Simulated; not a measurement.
Geometry relaxation of CoSi (part 3 of 3)

The same run, continued: CoSi (slab, 20 atoms in the cell); DFT PBEsol, scalar-relativistic, plane waves, PAW, no spin polarisation; cutoff 420 eV, 8×8×1 k-mesh, Gaussian smearing of 0.1 eV. The structure derives from an entry of the Crystallography Open Database.

Geometry of the input (Å; fractional positions):
```
4.3858  0.0000  0.0000
0.0000  4.3858  0.0000
0.0000  0.0000  24.6870
Co 0.8544  0.8544  0.3038
Si 0.6567  0.3433  0.3058
Si 0.3433  0.8433  0.3389
Co 0.1456  0.3544  0.3409
Co 0.6456  0.1456  0.3926
Si 0.8433  0.6567  0.3946
Si 0.1567  0.1567  0.4278
Co 0.3544  0.6456  0.4297
Co 0.8544  0.8544  0.4815
Si 0.6567  0.3433  0.4834
Si 0.3433  0.8433  0.5166
Co 0.1456  0.3544  0.5185
Co 0.6456  0.1456  0.5703
Si 0.8433  0.6567  0.5722
Si 0.1567  0.1567  0.6054
Co 0.3544  0.6456  0.6074
Co 0.8544  0.8544  0.6591
Si 0.6567  0.3433  0.6611
Si 0.3433  0.8433  0.6942
Co 0.1456  0.3544  0.6962
```

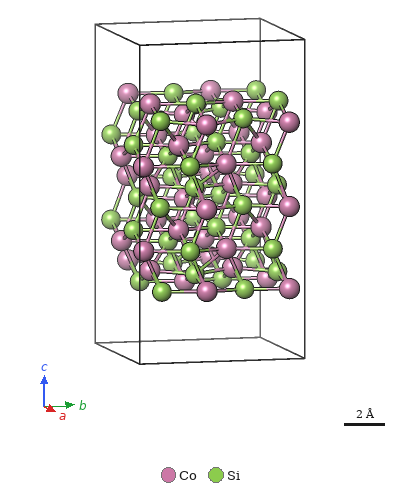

*The geometry at step 3 of the log (ball-and-stick view of the 2 × 2 repeat of the cell, with the vacuum cut short, seen slightly off an axis).*

### Output, continued
```
  k-point 1: bands = ["-89.5032", "-89.5015", "-89.4874", "-89.4833", "-89.4804", "-89.4797", "-89.4525", "-89.4525", "-89.1036", "-89.1036", "-53.0516", "-53.0478", "-53.0316", "-53.0163", "-53.0122", "-53.0054", "-52.9863", "-52.9857", "-52.9644", "-52.9640", "-52.9466", "-52.9435", "-52.9319", "-52.9265", "-52.9109", "-52.9070", "-52.9049", "-52.8947", "-52.8853", "-52.8843", "-52.8666", "-52.8660", "-52.8138", "-52.8137", "-52.6827", "-52.6827", "-52.6146", "-52.6146", "-52.4099", "-52.4099", "-8.4253", "-7.5812", "-6.4102", "-4.9949", "-3.5813", "-3.5402", "-2.9224", "-2.2738", "-2.0642", "-1.6801", "-0.8933", "-0.7971", "-0.4156", "-0.4110", "0.0980", "0.1451", "0.3578", "0.5926", "0.6022", "1.0088", "1.2684", "1.3833", "1.4795", "1.7126", "1.7976", "1.8185", "2.0412", "2.1041", "2.1075", "2.1563", "2.2001", "2.2136", "2.2588", "2.3017", "2.4170", "2.4503", "2.5969", "2.6095", "2.8165", "2.8800", "2.9245", "3.0352", "3.0996", "3.1151", "3.1978", "3.3090", "3.4811", "3.7325", "3.9019", "3.9596", "3.9652", "3.9991", "4.0644", "4.0888", "4.1491", "4.2413", "4.2554", "4.3079", "4.3591", "4.4196", "4.6265", "4.6371", "4.8440", "4.8635", "5.2198", "5.2760", "5.3187", "5.6676", "6.3947", "6.4844", "6.7274", "6.8542", "6.9498", "7.2168", "7.3612", "7.4421", "7.8608", "7.8911", "8.2758", "8.4336", "8.5182", "8.8748", "8.9760", "9.1710", "9.2070", "9.3060"]
  k-point 2: bands = ["-89.5026", "-89.5014", "-89.4870", "-89.4840", "-89.4805", "-89.4799", "-89.4524", "-89.4524", "-89.1036", "-89.1036", "-53.0510", "-53.0485", "-53.0285", "-53.0168", "-53.0117", "-53.0068", "-52.9869", "-52.9861", "-52.9663", "-52.9663", "-52.9466", "-52.9462", "-52.9272", "-52.9261", "-52.9094", "-52.9071", "-52.9046", "-52.8944", "-52.8861", "-52.8860", "-52.8665", "-52.8649", "-52.8140", "-52.8139", "-52.6825", "-52.6825", "-52.6147", "-52.6147", "-52.4099", "-52.4099", "-8.0740", "-7.2428", "-6.1084", "-5.0338", "-4.2343", "-3.8670", "-3.2350", "-2.8955", "-1.9054", "-1.8862", "-0.8744", "-0.7368", "-0.4246", "-0.3856", "-0.0515", "0.2595", "0.5443", "0.5715", "0.7784", "1.0426", "1.1685", "1.3210", "1.4434", "1.5211", "1.6054", "1.7240", "1.9509", "2.0555", "2.1738", "2.2119", "2.2766", "2.2845", "2.3253", "2.4177", "2.4851", "2.4883", "2.6885", "2.7097", "2.8161", "2.8826", "2.9480", "2.9506", "3.1772", "3.1938", "3.2364", "3.3814", "3.5666", "3.6902", "3.7634", "3.7683", "3.8854", "3.9379", "4.0227", "4.0356", "4.1189", "4.1928", "4.2552", "4.2699", "4.3734", "4.4305", "4.5918", "4.6931", "4.7953", "4.8091", "5.1690", "5.2105", "5.5200", "5.7599", "6.3300", "6.3819", "6.7574", "6.9055", "7.0905", "7.1861", "7.5175", "7.5320", "7.7285", "7.8980", "7.9944", "8.3357", "8.5776", "8.7291", "8.9186", "9.0871", "9.1524", "9.1784"]
  k-point 33: bands = ["-89.5008", "-89.5008", "-89.4863", "-89.4863", "-89.4802", "-89.4802", "-89.4528", "-89.4528", "-89.1035", "-89.1035", "-53.0444", "-53.0444", "-53.0270", "-53.0270", "-53.0048", "-53.0048", "-52.9957", "-52.9957", "-52.9684", "-52.9684", "-52.9405", "-52.9405", "-52.9286", "-52.9286", "-52.9170", "-52.9170", "-52.8995", "-52.8995", "-52.8806", "-52.8806", "-52.8627", "-52.8627", "-52.8133", "-52.8133", "-52.6825", "-52.6825", "-52.6149", "-52.6149", "-52.4097", "-52.4097", "-5.5135", "-5.5135", "-4.8689", "-4.8689", "-4.5236", "-4.5236", "-4.0776", "-4.0776", "-3.3794", "-3.3794", "-1.6526", "-1.6526", "-1.5342", "-1.5342", "-0.4923", "-0.4923", "0.0337", "0.0337", "0.5076", "0.5076", "1.1478", "1.1478", "1.5877", "1.5877", "1.7668", "1.7668", "2.0209", "2.0209", "2.1499", "2.1499", "2.2463", "2.2463", "2.3442", "2.3442", "2.5941", "2.5941", "2.7874", "2.7874", "2.9384", "2.9384", "3.3372", "3.3372", "3.3967", "3.3967", "3.5748", "3.5748", "3.5818", "3.5818", "3.6999", "3.6999", "3.7969", "3.7969", "3.8578", "3.8578", "3.9084", "3.9084", "4.0848", "4.0848", "4.1418", "4.1418", "4.3219", "4.3219", "4.8938", "4.8938", "5.0884", "5.0884", "5.2399", "5.2399", "5.5481", "5.5481", "6.1471", "6.1471", "6.7854", "6.7854", "8.1216", "8.1216", "9.0650", "9.0650", "9.6733", "9.6733", "10.5380", "10.5380", "10.7465", "10.7465", "11.1688", "11.1688"]
--- Relaxed structure (5 steps of the walk, 5 accepted, 0 SCFs on fresh bases) ---
  F+E_penalty+E_count = -57154.02616654 eV   max|allowed force component| = 8.947e-3 eV/Å
  atoms:
    - { symbol: Co, position: [0.8463925084680203, 0.8567935985303398, 0.30974741799465705] }
    - { symbol: Si, position: [0.6645527007986685, 0.35980319553963647, 0.30805250152099384] }
    - { symbol: Si, position: [0.344749780953955, 0.8447143394892886, 0.3335741171252696] }
    - { symbol: Co, position: [0.15511309511812213, 0.35275435682043627, 0.3415220836633099] }
    - { symbol: Co, position: [0.6437562680307327, 0.1460967563031791, 0.3939392528334842] }
    - { symbol: Si, position: [0.8443298266059436, 0.6544899561116279, 0.39461571143950097] }
    - { symbol: Si, position: [0.15603269689274815, 0.1515300596886636, 0.4272263255576415] }
    - { symbol: Co, position: [0.3567410801667118, 0.6420160196018174, 0.42946307423822566] }
    - { symbol: Co, position: [0.8544754802073626, 0.8498803372822479, 0.4817712321802342] }
    - { symbol: Si, position: [0.6567820946671976, 0.33960665800131806, 0.48373434038643315] }
    - { symbol: Si, position: [0.34321769556751464, 0.8396067609700408, 0.5162656912526367] }
    - { symbol: Co, position: [0.14552444967298145, 0.34988053082084203, 0.5182289067957723] }
    - { symbol: Co, position: [0.6432584297223923, 0.14201615228127312, 0.5705370224705089] }
    - { symbol: Si, position: [0.843967297003846, 0.6515300627024888, 0.5727737468975747] }
    - { symbol: Si, position: [0.15566988219787375, 0.1544895215121312, 0.6053841991154856] }
    - { symbol: Co, position: [0.3562437874366927, 0.6460964890708553, 0.6060607430901248] }
    - { symbol: Co, position: [0.8448870834906503, 0.8527542775451176, 0.6584779040210448] }
    - { symbol: Si, position: [0.6552504335253803, 0.3447145096585804, 0.6664258182639362] }
    - { symbol: Si, position: [0.3354476179409137, 0.8598023924742064, 0.6919475222275272] }
    - { symbol: Co, position: [0.15360779153229157, 0.3567927823959085, 0.6902523889256403] }
```

### Trajectory as extended XYZ (Å, eV, eV/Å), 5 frames, from step=1 to step=5
```
20
Lattice="4.3858 0.0000 0.0000 0.0000 4.3858 0.0000 0.0000 0.0000 24.6870" Properties=species:S:1:pos:R:3:forces:R:3 step=1 energy=-57153.62271
Co    3.7471    3.7471    7.5000   -0.5601  -0.2854   1.1942
Si    2.8800    1.5058    7.5484    0.1688   0.4937  -0.0496
Si    1.5058    3.6987    8.3670   -0.0923  -0.0918  -1.0530
Co    0.6388    1.5541    8.4154    0.3824  -0.0670   0.2144
Co    2.8317    0.6388    9.6929    0.0445   0.0680   0.3442
Si    3.6987    2.8800    9.7413    0.0020  -0.0415  -0.4885
Si    0.6871    0.6871   10.5599   -0.0310   0.0050  -0.1930
Co    1.5541    2.8317   10.6083    0.0849  -0.0176  -0.0084
Co    3.7471    3.7471   11.8858   -0.0271  -0.0425   0.1277
Si    2.8800    1.5058   11.9342    0.0263  -0.0208  -0.0032
Si    1.5058    3.6987   12.7528   -0.0263  -0.0208   0.0032
Co    0.6388    1.5541   12.8012    0.0271  -0.0425  -0.1277
Co    2.8317    0.6388   14.0787   -0.0848  -0.0176   0.0084
Si    3.6987    2.8800   14.1271    0.0309   0.0050   0.1931
Si    0.6871    0.6871   14.9457   -0.0020  -0.0415   0.4885
Co    1.5541    2.8317   14.9941   -0.0445   0.0681  -0.3442
Co    3.7471    3.7471   16.2717   -0.3823  -0.0669  -0.2143
Si    2.8800    1.5058   16.3200    0.0924  -0.0918   1.0530
Si    1.5058    3.6987   17.1387   -0.1688   0.4938   0.0496
Co    0.6388    1.5541   17.1870    0.5601  -0.2854  -1.1942
20
Lattice="4.3858 0.0000 0.0000 0.0000 4.3858 0.0000 0.0000 0.0000 24.6870" Properties=species:S:1:pos:R:3:forces:R:3 step=2 energy=-57153.87527
Co    3.7175    3.7605    7.5725   -0.2685  -0.2892   0.6449
Si    2.8953    1.5356    7.5693    0.0854   0.3660   0.0301
Si    1.4959    3.7036    8.3374    0.0086  -0.0537  -0.7001
Co    0.6591    1.5567    8.4282    0.1417  -0.1076   0.0923
Co    2.8286    0.6313    9.7057    0.0257   0.1604   0.2552
Si    3.6995    2.8696    9.7451   -0.0327   0.0211  -0.3221
Si    0.6846    0.6780   10.5574    0.0007  -0.0131  -0.1110
Co    1.5571    2.8252   10.6016    0.0551  -0.0320   0.0846
Co    3.7468    3.7379   11.8911   -0.0230  -0.0348   0.0678
Si    2.8795    1.4978   11.9378    0.0060  -0.0171  -0.0092
Si    1.5063    3.6907   12.7492   -0.0060  -0.0171   0.0092
Co    0.6390    1.5450   12.7960    0.0230  -0.0348  -0.0677
Co    2.8287    0.6323   14.0854   -0.0551  -0.0320  -0.0846
Si    3.7012    2.8709   14.1296   -0.0007  -0.0131   0.1110
Si    0.6863    0.6767   14.9420    0.0327   0.0211   0.3221
Co    1.5572    2.8242   14.9813   -0.0257   0.1604  -0.2552
Co    3.7268    3.7496   16.2588   -0.1417  -0.1076  -0.0924
Si    2.8899    1.5107   16.3497   -0.0086  -0.0537   0.7001
Si    1.4905    3.7285   17.1177   -0.0854   0.3659  -0.0301
Co    0.6683    1.5676   17.1146    0.2685  -0.2892  -0.6450
20
Lattice="4.3858 0.0000 0.0000 0.0000 4.3858 0.0000 0.0000 0.0000 24.6870" Properties=species:S:1:pos:R:3:forces:R:3 step=3 energy=-57154.01942
Co    3.6973    3.7563    7.6480    0.1021   0.0230  -0.0271
Si    2.9165    1.5782    7.6006   -0.0588  -0.0102   0.0158
Si    1.5012    3.7041    8.2664   -0.0065  -0.0067  -0.1388
Co    0.6789    1.5460    8.4356   -0.0122  -0.0226  -0.0175
Co    2.8251    0.6412    9.7253   -0.0113   0.0353   0.0365
Si    3.7003    2.8699    9.7377   -0.0062   0.0041   0.0809
Si    0.6846    0.6661   10.5501   -0.0134  -0.0080   0.0134
Co    1.5622    2.8186   10.5987    0.0044  -0.0238   0.0581
Co    3.7458    3.7264   11.8956    0.0139   0.0055  -0.0312
Si    2.8793    1.4894   11.9411    0.0140   0.0033   0.0040
Si    1.5065    3.6823   12.7459   -0.0140   0.0033  -0.0040
Co    0.6400    1.5335   12.7914   -0.0139   0.0054   0.0311
Co    2.8237    0.6257   14.0883   -0.0043  -0.0237  -0.0583
Si    3.7013    2.8590   14.1369    0.0133  -0.0080  -0.0134
Si    0.6855    0.6770   14.9493    0.0062   0.0041  -0.0809
Co    1.5607    2.8341   14.9618    0.0114   0.0353  -0.0366
Co    3.7069    3.7389   16.2514    0.0123  -0.0226   0.0176
Si    2.8846    1.5111   16.4206    0.0066  -0.0067   0.1388
Si    1.4694    3.7711   17.0864    0.0588  -0.0102  -0.0158
Co    0.6885    1.5633   17.0390   -0.1022   0.0230   0.0274
20
Lattice="4.3858 0.0000 0.0000 0.0000 4.3858 0.0000 0.0000 0.0000 24.6870" Properties=species:S:1:pos:R:3:forces:R:3 step=4 energy=-57154.02548
Co    3.7084    3.7584    7.6458    0.0074   0.0089   0.0042
Si    2.9145    1.5797    7.6010   -0.0136  -0.0153   0.0201
Si    1.5076    3.7036    8.2441    0.0197   0.0015  -0.0344
Co    0.6796    1.5449    8.4330   -0.0090   0.0095  -0.0069
Co    2.8242    0.6422    9.7254   -0.0104  -0.0048  -0.0029
Si    3.7017    2.8705    9.7403    0.0019   0.0031   0.0140
Si    0.6841    0.6646   10.5493    0.0025   0.0007  -0.0126
Co    1.5630    2.8167   10.6005    0.0079  -0.0115   0.0208
Co    3.7466    3.7264   11.8941    0.0054   0.0059  -0.0101
Si    2.8804    1.4892   11.9417   -0.0018   0.0020  -0.0009
Si    1.5054    3.6821   12.7453    0.0018   0.0020   0.0009
Co    0.6392    1.5335   12.7929   -0.0054   0.0059   0.0101
Co    2.8228    0.6238   14.0865   -0.0080  -0.0114  -0.0207
Si    3.7018    2.8575   14.1377   -0.0025   0.0007   0.0126
Si    0.6842    0.6776   14.9467   -0.0019   0.0031  -0.0139
Co    1.5616    2.8351   14.9616    0.0104  -0.0048   0.0029
Co    3.7062    3.7378   16.2540    0.0090   0.0095   0.0068
Si    2.8782    1.5107   16.4429   -0.0198   0.0015   0.0344
Si    1.4714    3.7726   17.0860    0.0136  -0.0153  -0.0200
Co    0.6775    1.5654   17.0412   -0.0073   0.0089  -0.0044
20
Lattice="4.3858 0.0000 0.0000 0.0000 4.3858 0.0000 0.0000 0.0000 24.6870" Properties=species:S:1:pos:R:3:forces:R:3 step=5 energy=-57154.02617
Co    3.7121    3.7577    7.6467   -0.0014   0.0089   0.0033
Si    2.9146    1.5780    7.6049   -0.0038  -0.0012  -0.0085
Si    1.5120    3.7048    8.2350    0.0028  -0.0012  -0.0020
Co    0.6803    1.5471    8.4312   -0.0026  -0.0041   0.0067
Co    2.8234    0.6408    9.7252    0.0012  -0.0002   0.0004
Si    3.7031    2.8705    9.7419    0.0034   0.0013   0.0002
Si    0.6843    0.6646   10.5469    0.0005  -0.0023  -0.0005
Co    1.5646    2.8158   10.6022    0.0001  -0.0047  -0.0009
Co    3.7476    3.7274   11.8935    0.0034   0.0029  -0.0014
Si    2.8805    1.4895   11.9420   -0.0012   0.0006   0.0000
Si    1.5053    3.6824   12.7451    0.0012   0.0005   0.0000
Co    0.6382    1.5345   12.7935   -0.0034   0.0029   0.0014
Co    2.8212    0.6229   14.0849   -0.0001  -0.0047   0.0009
Si    3.7015    2.8575   14.1401   -0.0005  -0.0023   0.0005
Si    0.6827    0.6776   14.9451   -0.0034   0.0013  -0.0001
Co    1.5624    2.8337   14.9618   -0.0012  -0.0002  -0.0004
Co    3.7055    3.7400   16.2559    0.0026  -0.0041  -0.0066
Si    2.8738    1.5119   16.4521   -0.0028  -0.0012   0.0020
Si    1.4712    3.7709   17.0821    0.0038  -0.0012   0.0085
Co    0.6737    1.5648   17.0403    0.0013   0.0089  -0.0032
```

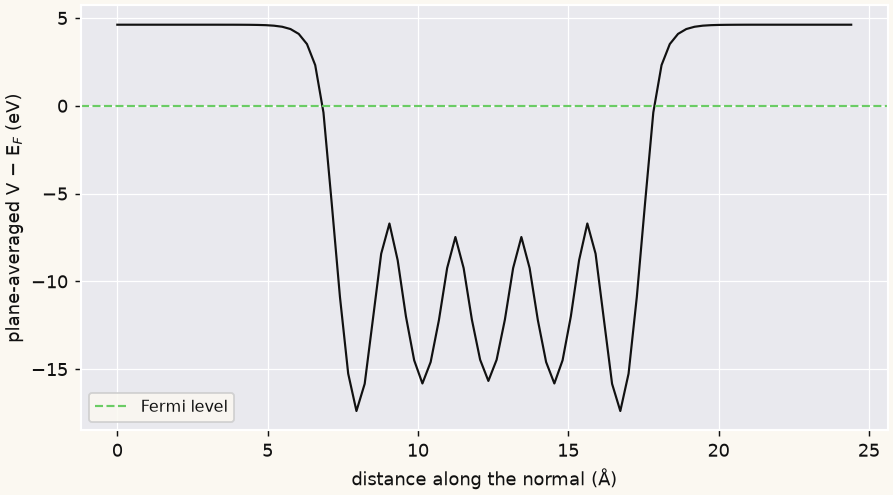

*Plane average of the electrostatic potential energy of an electron across the cell, from the Fermi level.*

The vacuum level lies 4.62 eV above the Fermi level.

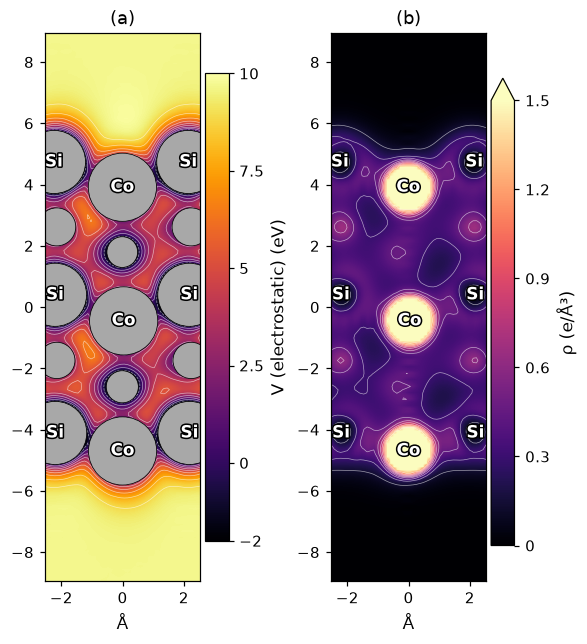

*(a) electrostatic potential (local pseudopotential plus Hartree) felt by an electron; (b) valence charge density (pseudo) on the (010) plane of the calculation cell, a cut from vacuum to vacuum. Grey discs, where drawn, cover atomic cores.*

Co–Si (2.26 Å): ρ at the midpoint is about 0.53 e/Å³. Co–Si (2.28 Å): ρ is about 0.52 e/Å³ halfway. Co–Si (2.40 Å): the density is about 0.43 e/Å³ at the midpoint. The density dies away to nearly zero in the vacuum. The fields are those of the smooth PAW valence density.

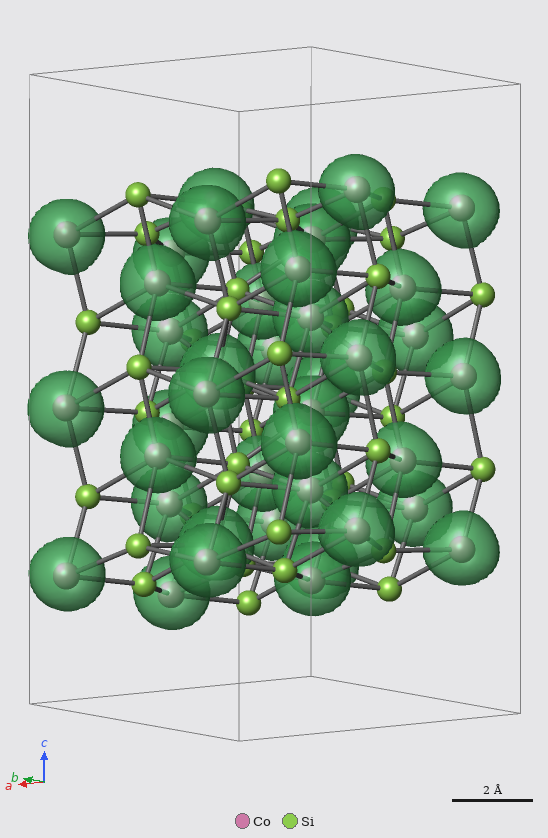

*Isosurface of the valence charge density (pseudo) at 0.6 e/Å³ (green), seen at an oblique angle. Sticks mark near contacts.*

At this value the density breaks into separate islands; it holds about 70 % of the electrons treated as valence (semicore included). It is pinched off along the Co–Si (2.26 Å), Co–Si (2.30 Å), Co–Si (2.35 Å) and Co–Si (2.39 Å) contacts. On the grid the lowest density along these lines, outside the cores, is 0.51 e/Å³ (Co–Si, 2.26 Å), 0.45 e/Å³ (Co–Si, 2.30 Å), 0.46 e/Å³ (Co–Si, 2.35 Å) and 0.43 e/Å³ (Co–Si, 2.39 Å).

### Key numbers

```csv
quantity,value
outcome,converged
electrons treated,210
free energy,−57154.0262 eV
"work function, top face",4.62 eV
"work function, bottom face",4.62 eV
Fermi energy,5.065 eV
gap on the k-point mesh,none (metallic)
final volume,474.87 Å³
work function (upper face),4.62 eV
largest force (length of the vector) at the end,0.010 eV/Å
hardware,"2 threads of Intel Xeon @ 2.70GHz, 189 GiB of memory available, shared host"
wall time,14 min (CPU time 28 min)
peak memory,1.9 GiB
```

### Notes

Warnings of the run: the exchange-correlation potential is rough where the density is thin. The run has no spin polarisation, so a magnetic state may lie lower.
